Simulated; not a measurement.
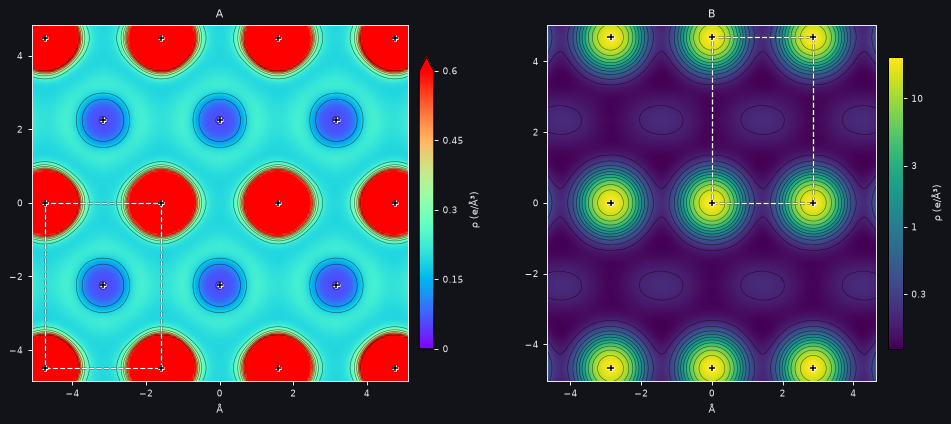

The valence pseudo-density of 2 systems, each on a plane through atoms (crosses mark nuclei in the plane).

The calculation used DFT r2SCAN, scalar-relativistic, plane waves, PAW.

System 1: Ag, the (001) plane of the calculation cell. Space group Im-3m; a cell that goes back to a database of computed crystals (as listed there, or changed since), not necessarily the ambient phase; computed pressure about −4 GPa in this cell; computed without spin polarisation.

```
Ag
1.0
    -1.65565    1.65565   -1.65565
    -3.31131   -3.31131    0.00000
    -1.65565    4.96696    8.27827
Ag
7
Direct
  0.71429 0.57143 0.14286
  0.00000 0.00000 0.00000
  0.14286 0.71429 0.42857
  0.42857 0.14286 0.28571
  0.57143 0.85714 0.71429
  0.85714 0.28571 0.57143
  0.28571 0.42857 0.85714
```

System 2: TiAl, the (110) plane of the conventional cell. Space group Pm-3m; a cell that goes back to a database of computed crystals (as listed there, or changed since), not necessarily the ambient phase; computed without spin polarisation.

```xyz
2
Lattice="3.1713 0.0000 0.0000 0.0000 3.1713 0.0000 0.0000 0.0000 3.1713" Properties=species:S:1:pos:R:3 pbc="T T T"
Ti    0.0000    0.0000    0.0000
Al    1.5857    1.5857    1.5857
```

Question: Which map belongs to which system?

Answer: Panel A is system 2, TiAl: the plane holds Ti and Al. Ti–Al (2.75 Å): the density is about 0.2 e/Å³ at the midpoint. Panel B is system 1, Ag: the plane holds Ag. Ag–Ag (2.87 Å): the density is about 0.21 e/Å³ at the midpoint.

Of two timed runs behind this (r2SCAN single point; inputs of 2 to 7 atoms), the shorter took 1.8 s of wall time and the longer 76 s, on 1 to 2 threads of AMD EPYC 9R45 (Zen 5) or Intel Xeon 6975P-C (Granite Rapids). Launch command of the longer: `dft run input.yaml --threads 2 --pin off --max-ram 5120MiB --backend cpu --events-out ev --progress --plain --runs-dir out`. The hosts were shared, so the times are rough. The program was a development build.
